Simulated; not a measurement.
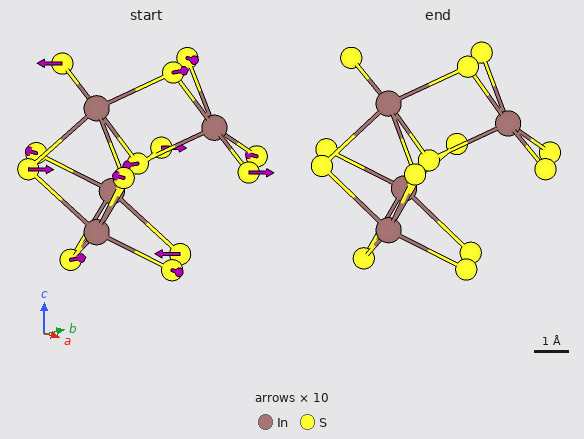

The structure of solid In2S3 (set up in R-3c) (coarse preliminary run) before (left) and after (right) a relaxation, at one scale. The purple arrows give the displacements (the part carried along by the change of the cell is left out), 10 times their true length.

The picture is a ball-and-stick view of the atoms within 4.2 Å of the atom that moves most (axes of the conventional cell (3 times the calculation's cell)), seen slightly off an axis. Lengths and directions refer to the drawn axes.

The calculation used DFT PBE, scalar-relativistic, plane waves, PAW.

Input
```yaml
crystal:
  lattice:
    - [3.2805, 1.8939975581, 5.8566666667]
    - [-3.2805, 1.8939975581, 5.8566666667]
    - [0.0, -3.7879951162, 5.8566666667]
  atoms:
    - { symbol: In, position: [0.355, 0.355, 0.355] }
    - { symbol: In, position: [0.145, 0.145, 0.145] }
    - { symbol: In, position: [0.645, 0.645, 0.645] }
    - { symbol: In, position: [0.855, 0.855, 0.855] }
    - { symbol: S, position: [0.56, 0.94, 0.25] }
    - { symbol: S, position: [0.25, 0.56, 0.94] }
    - { symbol: S, position: [0.94, 0.25, 0.56] }
    - { symbol: S, position: [0.44, 0.06, 0.75] }
    - { symbol: S, position: [0.75, 0.44, 0.06] }
    - { symbol: S, position: [0.06, 0.75, 0.44] }
basis:
  ecutwfc: 420
kpoints:
  mp_grid: { grid: [6, 6, 6] }
hamiltonian:
  xc: pbe
scf:
  occupations: { method: gaussian, width: 0.1 }
output:
  forces: true
  stress: true
  eigenvalues: true
relax:
  adjacent_minimum: "off"
  f_tol: 0.05
  max_steps: 80
  cell: { stress_tol: 0.5 }
```

Launched with:
```bash
dft run input.yaml --threads 2 --pin off --max-ram 5120MiB --backend cpu --events-out ev --progress --plain --runs-dir out
```

Summarise the run.

Answer. The energy falls by 28.4 meV per atom in 4 accepted moves (5 points after the start). The largest force component goes from 0.68 to 0.021 eV/Å. Pressure: 4.02 GPa at the start and −0.09 GPa at the end. The SCF was repeated once at an unchanged geometry on a basis and grid sized afresh for the cell, which shifted the energy by 0.3 meV per atom at most. The largest moves relative to the cell, 0.078 Å, are those of S5, S6, S7, S8, S9 and S10. S6 goes along −b. Largest moves by element: S 0.078 Å, In 0.002 Å. Cell: a = b 6.561 → 6.655 Å (+1.4 %), c 17.570 → 17.966 Å (+2.3 %). Volume +5.2 %. Among the contacts that change: In1–S10 2.513 → 2.593 Å, In1–S5 2.746 → 2.737 Å. Among the angles between lasting bonds that change: In3–S5–In4 120.5° → 117.7°, In1–S5–In2 84.4° → 87.0°. The space group stays R-3c (No. 167).

Run time: a run of the PBE cell relaxation behind this (10 atoms in its input) took 56 s on 2 threads of Arm Neoverse V2, with a peak memory of 0.69 GiB. The host was shared, and the program was a development build.
